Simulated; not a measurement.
Input

```
crystal:
  lattice:
    - [4.8085977694, 2.7762452166, -4.3749119519]
    - [0.0, -5.5524904332, -4.3749119519]
    - [-4.8085977694, 2.7762452166, -4.3749119519]
  atoms:
    - { symbol: Hg, position: [0.8521251041, 0.3521251041, 0.3521251041], spin: 0.143 }
    - { symbol: Al, position: [0.3521251041, 0.3521251041, 0.8521251041] }
    - { symbol: Al, position: [0.3521251041, 0.8521251041, 0.3521251041] }
    - { symbol: Al, position: [0.8521251041, 0.8521251041, 0.8521251041] }
    - { symbol: Al, position: [0.6478748959, 0.1478748959, 0.1478748959] }
    - { symbol: Al, position: [0.1478748959, 0.1478748959, 0.6478748959] }
    - { symbol: Al, position: [0.1478748959, 0.6478748959, 0.1478748959] }
    - { symbol: Al, position: [0.6478748959, 0.6478748959, 0.6478748959] }
    - { symbol: Al, position: [0.3521251041, 0.8521251041, 0.8521251041] }
    - { symbol: Al, position: [0.8521251041, 0.8521251041, 0.3521251041] }
    - { symbol: Al, position: [0.8521251041, 0.3521251041, 0.8521251041] }
    - { symbol: Al, position: [0.3521251041, 0.3521251041, 0.3521251041] }
    - { symbol: Al, position: [0.1478748959, 0.6478748959, 0.6478748959] }
    - { symbol: Al, position: [0.6478748959, 0.6478748959, 0.1478748959] }
    - { symbol: Al, position: [0.6478748959, 0.1478748959, 0.6478748959] }
    - { symbol: Al, position: [0.1478748959, 0.1478748959, 0.1478748959] }
    - { symbol: O, position: [0.5969185847, 0.75, 0.9030814153] }
    - { symbol: O, position: [0.0969185847, 0.75, 0.4030814153] }
    - { symbol: O, position: [0.0969185847, 0.25, 0.9030814153] }
    - { symbol: O, position: [0.5969185847, 0.25, 0.4030814153], spin: 0.143 }
    - { symbol: O, position: [0.5969185847, 0.9030814153, 0.25] }
    - { symbol: O, position: [0.0969185847, 0.9030814153, 0.75] }
    - { symbol: O, position: [0.0969185847, 0.4030814153, 0.25], spin: 0.143 }
    - { symbol: O, position: [0.5969185847, 0.4030814153, 0.75] }
    - { symbol: O, position: [0.4030814153, 0.0969185847, 0.75] }
    - { symbol: O, position: [0.9030814153, 0.0969185847, 0.25], spin: 0.143 }
    - { symbol: O, position: [0.9030814153, 0.5969185847, 0.75] }
    - { symbol: O, position: [0.4030814153, 0.5969185847, 0.25] }
    - { symbol: O, position: [0.25, 0.9030814153, 0.0969185847] }
    - { symbol: O, position: [0.75, 0.9030814153, 0.5969185847] }
    - { symbol: O, position: [0.75, 0.4030814153, 0.0969185847], spin: 0.143 }
    - { symbol: O, position: [0.25, 0.4030814153, 0.5969185847] }
    - { symbol: O, position: [0.75, 0.0969185847, 0.9030814153] }
    - { symbol: O, position: [0.25, 0.0969185847, 0.4030814153] }
    - { symbol: O, position: [0.25, 0.5969185847, 0.9030814153] }
    - { symbol: O, position: [0.75, 0.5969185847, 0.4030814153], spin: 0.143 }
    - { symbol: O, position: [0.4030814153, 0.25, 0.0969185847] }
    - { symbol: O, position: [0.9030814153, 0.25, 0.5969185847], spin: 0.143 }
    - { symbol: O, position: [0.9030814153, 0.75, 0.0969185847] }
    - { symbol: O, position: [0.4030814153, 0.75, 0.5969185847] }
  host:
    lattice:
      - [2.4042988847, 1.3881226083, 4.3749119519]
      - [-2.4042988847, 1.3881226083, 4.3749119519]
      - [0.0, -2.7762452166, 4.3749119519]
    atoms:
      - { symbol: Al, position: [0.1478748959, 0.1478748959, 0.1478748959] }
      - { symbol: Al, position: [0.3521251041, 0.3521251041, 0.3521251041] }
      - { symbol: Al, position: [0.6478748959, 0.6478748959, 0.6478748959] }
      - { symbol: Al, position: [0.8521251041, 0.8521251041, 0.8521251041] }
      - { symbol: O, position: [0.9438371695, 0.5561628305, 0.25] }
      - { symbol: O, position: [0.4438371695, 0.75, 0.0561628305] }
      - { symbol: O, position: [0.5561628305, 0.25, 0.9438371695] }
      - { symbol: O, position: [0.25, 0.9438371695, 0.5561628305] }
      - { symbol: O, position: [0.75, 0.0561628305, 0.4438371695] }
      - { symbol: O, position: [0.0561628305, 0.4438371695, 0.75] }
basis:
  ecutwfc: 420
  xc_grid: 2
kpoints:
  mp_grid: { grid: [2, 2, 2], shift: [0.5, 0.5, 0.5] }
hamiltonian:
  xc: pbe
scf:
  occupations: { method: gaussian, width: 0.02 }
  lower_state_search: "off"
output:
  forces: true
  stress: false
  eigenvalues: true
  populations: true
  charged_corrections:
    defect_position: [0.8521251, 0.3521251, 0.3521251]
    epsilon: [[10.177, 0.0, 0.0], [0.0, 10.177, 0.0], [0.0, 0.0, 12.532]]
  write_density: true
  write_potential: true
  elf: true
  volumetric_format: npy
magnetization:
  spin_polarized: true
relax:
  adjacent_minimum: "off"
  f_tol: 0.03
  max_steps: 40
```

Launched as:

```sh
dft run input.yaml --threads 8 --pin off --max-ram 16384MiB --backend cpu --events-out ev --progress --plain --runs-dir out
```

The fields are those of the relaxed geometry.

Spin-polarised.

These are results of DFT PBE, scalar-relativistic, plane waves, PAW, not measurements.

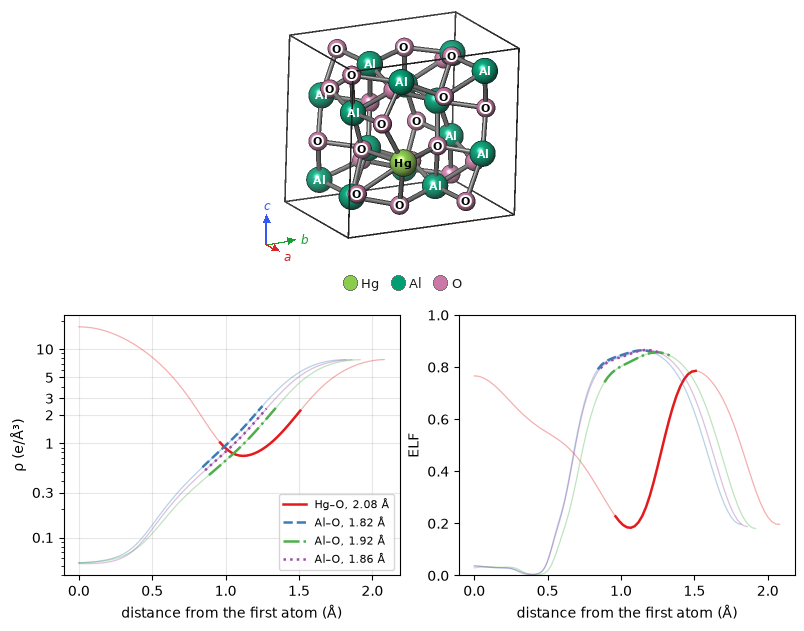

Al15HgO24 (cell with a defect). Valence charge density (pseudo) and electron localisation function along straight lines between neighbouring atoms. Thin, pale parts lie inside the atomic spheres. The structure is drawn too.

In a PAW calculation such maps are meaningful between the atoms, not at the nuclei.

What can be read from the curves?

Hg–O (2.08 Å): the density is about 0.8 e/Å³ at the midpoint; the ELF peaks at about 0.80 in the valence shell of O, 0.6 Å from its nucleus, and drops to about 0.20 between the two atoms: no localised pair shows between them.
Al–O (1.82 Å): ρ at the midpoint is about 0.7 e/Å³; the ELF peaks at about 0.85 in the valence shell of O, 0.7 Å from its nucleus, and is about 0.85 at the midpoint.
Al–O (1.92 Å): ρ at the midpoint is about 0.57 e/Å³; the ELF peaks at about 0.85 in the valence shell of O, 0.7 Å from its nucleus, and is about 0.80 at the midpoint.
Al–O (1.86 Å): ρ is about 0.65 e/Å³ halfway; the ELF peaks at about 0.85 in the valence shell of O, 0.7 Å from its nucleus, and is about 0.80 at the midpoint.

Timing: the PBE relaxation behind this (40 atoms in its input) took 37 s on 8 threads of Arm Neoverse V1, with a peak memory of 1.3 GiB. The machine was shared, and the program was a development build.
